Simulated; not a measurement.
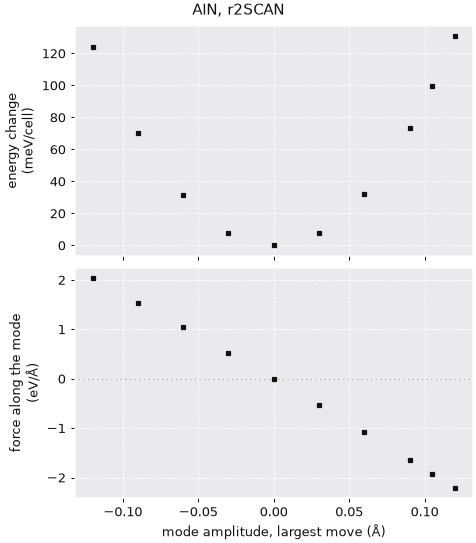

The plot gives the computed energy change and force along the mode against mode amplitude for AlN, space group P6_3mc (No. 186).

Starting cell:
```xyz
4
Lattice="3.1110 0.0000 0.0000 -1.5555 2.6942 0.0000 0.0000 0.0000 4.9780" Properties=species:S:1:pos:R:3 pbc="T T T"
Al    0.0000    1.7961    0.0000
Al    1.5555    0.8981    2.4890
N     0.0000    1.7961    1.9165
N     1.5555    0.8981    4.4055
```

Displacement pattern for amplitude 1 (x, y, z for each atom, in the order of the cell):
```tsv
atom	x	y	z
Al1	0.00	1.00	0.00
Al2	0.00	-1.00	0.00
N3	0.00	-0.88	0.00
N4	0.00	0.88	0.00
```

How it was computed, with an electronic-structure code: a normal mode of the cell frozen into a crystal at growing amplitude, by plane-wave density functional theory with PAW datasets, free energies less that of the undisturbed cell; scalar-relativistic. Level: r2SCAN, no spin polarisation.

| setting | value |
| --- | --- |
| wave cutoff | 500 eV |
| k mesh | 12×12×6 |
| occupations | Gaussian |
| smearing width | 0.05 eV |
| k shift | (0, 0, 0) (mesh steps) |
| start | as given |

Question: Is the given structure stable along this path?

Answer: Yes: the energy rises on both sides of the starting structure, which is therefore a minimum along this path.

Question: What does the force along the mode do across the range?

Answer: It falls from 2.03 eV/Å at mode amplitude −0.120 Å to −2.20 eV/Å at 0.120 Å, and changes sign near 0.000 Å.

Note: reference crystal is not relaxed.

The computed values:

| mode amplitude, largest move (Å) | energy change (meV/cell) | force along the mode (eV/Å) |
| --- | --- | --- |
| −0.120 | 123.9 | 2.03 |
| −0.090 | 70.2 | 1.54 |
| −0.060 | 31.4 | 1.04 |
| −0.030 | 7.9 | 0.53 |
| 0.000 | 0.0 | 0.00 |
| 0.030 | 8.0 | −0.54 |
| 0.060 | 32.3 | −1.08 |
| 0.090 | 73.2 | −1.64 |
| 0.105 | 99.9 | −1.92 |
| 0.120 | 130.8 | −2.20 |

Timing: 10 of the runs behind this (r2SCAN single point; inputs of 4 atoms) took 7.8 to 14 s of wall time each (median 10 s), on 1 to 2 threads of Arm Neoverse V1 or Intel Xeon Platinum 8259CL (Skylake/Cascade Lake). Launch command of the longest: `dft run input.yaml --threads 2 --pin off --max-ram 5120MiB --backend cpu --events-out ev --progress --plain --runs-dir out`. The hosts were shared, so the times are rough. The program was a development build.
